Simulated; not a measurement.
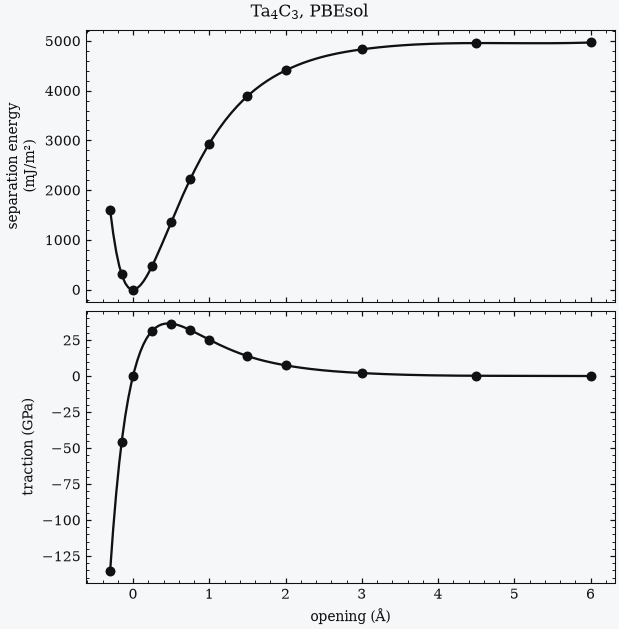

Figure. Separation energy and traction against opening for Ta₄C₃, space group Pm-3m (No. 221).

The energy levels off at about 4970 mJ/m², the work of separating the two rigid halves, or 2480 mJ/m² for each new face on average. The energy rises on both sides of the starting structure, which is therefore the lowest of these points. The separation energy is 1594.8 mJ/m² at opening −0.30 Å and 4968.5 mJ/m² at 6.00 Å; the lowest computed point is at opening 0.00 Å (0.0 mJ/m²), in a single well. The traction goes from −135 GPa at opening −0.30 Å to 0 GPa at 6.00 Å, not monotonically, with a high of 36 GPa at 0.50 Å. The greatest sampled traction is 36.4 GPa.

Computed with an electronic-structure code: rigid opening of a crystal across a plane by lengthening cell vector c along the normal, one cut a cell, unrelaxed, by plane-wave density functional theory with PAW datasets, free energies less that of the undisturbed cell; scalar-relativistic. Level: PBEsol, no spin polarisation.

wave cutoff 420 eV; k mesh 9×9×5; occupations Gaussian; smearing width 0.15 eV; k shift (0, 0, 0) (mesh steps); start relaxed; height of the cut 0 (fraction of cell vector c).

Structure:
```xyz
14
Lattice="0.0000 -4.4026 0.0000 0.0000 0.0000 -4.4026 8.8052 0.0000 0.0000" Properties=species:S:1:pos:R:3 pbc="T T T"
Ta    7.7046   -2.2013   -2.2013
Ta    3.3020   -2.2013   -2.2013
Ta    1.1007   -4.4026   -2.2013
Ta    5.5033   -4.4026   -2.2013
Ta    1.1007   -2.2013   -4.4026
Ta    5.5033   -2.2013   -4.4026
Ta    3.3020    0.0000    0.0000
Ta    7.7046    0.0000    0.0000
C     1.1007    0.0000   -4.4026
C     5.5033    0.0000   -4.4026
C     7.7046   -2.2013   -4.4026
C     3.3020   -2.2013   -4.4026
C     7.7046    0.0000   -2.2013
C     3.3020    0.0000   -2.2013
```

Run times: 12 of the runs behind this (PBEsol single point; inputs of 14 atoms) needed 11 to 34 s of wall time each (median 21 s), on 2 threads of Intel Xeon Platinum 8488C (Sapphire Rapids). Launch command: `dft run input.yaml --threads 2 --pin off --max-ram 5120MiB --backend cpu --events-out ev --progress --plain --runs-dir out`. The hosts were shared, and the program was a development build.
